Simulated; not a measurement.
System: BaO$_{2}$, space group I4/mmm (No. 139), 3 atoms in the primitive cell, relaxed with r2SCAN; a = 3.810 Å, c = 6.856 Å (tetragonal axes). Starting point: PBE, built-in PAW set, no spin polarisation, no spin-orbit coupling, 6×6×6 k mesh, 420 eV cutoff, fixed occupations. Many-body step: G0W0 with empty bands 148, screening cutoff 120 eV and frequency treatment contour deformation.

In PBE the smallest gap over these k points is 2.27 eV, with direct gaps of 2.27 eV at Z, 3.54 eV at N and 4.48 eV at Γ.

**What does G0W0 give?**

Over the k points that were corrected, the smallest gap goes from 2.27 eV in PBE (direct at Z) to 3.79 eV in G0W0 (direct at Z), a change of +1.52 eV (+67 %). Counted from the valence top, the lowest empty level moves by +1.52 eV at Z, +2.30 eV at N and +1.68 eV at Γ; over the 24 points that were corrected the shifts run from +1.52 to +2.86 eV: a spread of 1.34 eV on a mean of 2.23 eV, so one scissor shift doesn't describe this level. Only two empty levels a point were corrected, so a higher one could drop under them. The top filled level also moves against the valence top, by −0.19 eV at Γ. The quasiparticle weight (renormalisation factor) lies between 0.74 and 0.85 for the top filled and first empty levels.

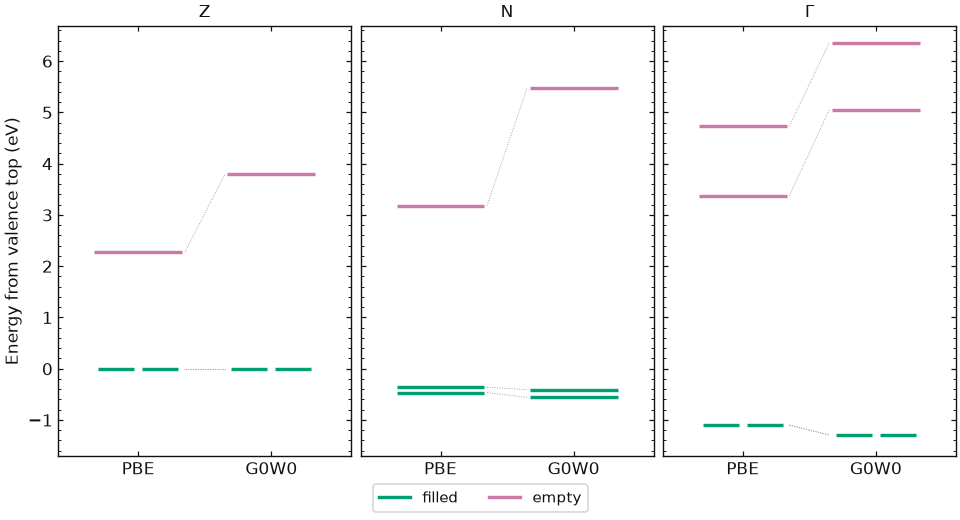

Levels at Z, N and Γ in PBE and in G0W0, each set counted from its own valence top. In reduced coordinates of the cell that was run, Z is (0.5, 0.5, −0.5) and N is (0.5, 0, 0).

| k point | PBE direct gap (eV) | G0W0 direct gap (eV) |
| --- | --- | --- |
| Z | 2.27 | 3.79 |
| N | 3.54 | 5.89 |
| Γ | 4.48 | 6.35 |

Spin-orbit coupling is left out, which matters for Ba. The k mesh is thin for GW. The cell comes from a database of computed structures, and whether it is the stable form of this composition wasn't checked. Bands, cutoffs and mesh are finite, so these values aren't at the basis limit.

Run time: the run behind this (3 atoms in its input) took 5.3 min of wall time on 2 threads of Arm Neoverse N1, with a peak memory of 0.5 GiB. The command was `dft run input.yaml --threads 2 --pin off --max-ram 2211MiB --backend cpu --events-out ev --progress --plain --runs-dir out`. The host was shared with other jobs. The program was a development build.
